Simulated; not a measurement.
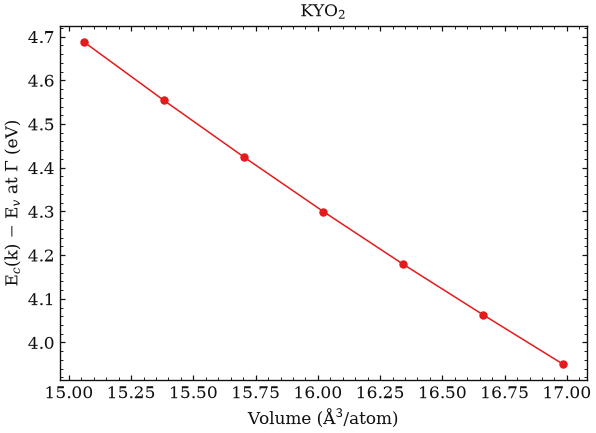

Lowest conduction level at Γ, counted from the valence-band top at Γ.

System: KYO2, space group R-3m (No. 166), 4 atoms in the primitive cell. The cell is scaled at fixed shape and fractional positions. At 16.02 Å³/atom, a = 3.456 Å, c = 18.582 Å (hexagonal axes). Computed with an electronic-structure code: PBE, built-in PAW, no spin polarisation, no spin-orbit coupling, 9×9×9 k mesh, 420 eV cutoff, Fermi-Dirac smearing of 0.05 eV.

Q: How does this level move from 15.06 Å³/atom to 16.98 Å³/atom?

A: Γ falls by 0.74 eV.

Q: What is the deformation potential dE/d ln V?

A: A straight line against ln V has a slope of −6.1 eV at Γ.

The values:
| volume | Γ (eV) |
| --- | --- |
| 15.06 Å³/atom | 4.69 |
| 15.38 Å³/atom | 4.55 |
| 15.70 Å³/atom | 4.42 |
| 16.02 Å³/atom | 4.30 |
| 16.34 Å³/atom | 4.18 |
| 16.66 Å³/atom | 4.06 |
| 16.98 Å³/atom | 3.95 |

The smallest gap over all k points computed is 4.15, 4.14, 4.12, 4.11, 4.09, 4.06 and 3.95 eV in turn; it lies up to 0.54 eV under the lowest value plotted. LDA, GGA and most meta-GGA functionals understate gaps. The cell comes from a database of computed structures, and whether it is the stable form of this composition wasn't checked. A mesh with an odd division misses points of the zone boundary, where a smaller gap can lie.

Run times: 7 timed runs behind this (PBE single point; inputs of 4 atoms) needed 5 to 7.6 s of wall time each (median 6.9 s), on 2 threads of Arm Neoverse N1. Launch command: `dft run input.yaml --threads 2 --pin off --max-ram 5120MiB --backend cpu --events-out ev --progress --plain --runs-dir out`. The hosts were shared, so the times are rough. The program was a development build.
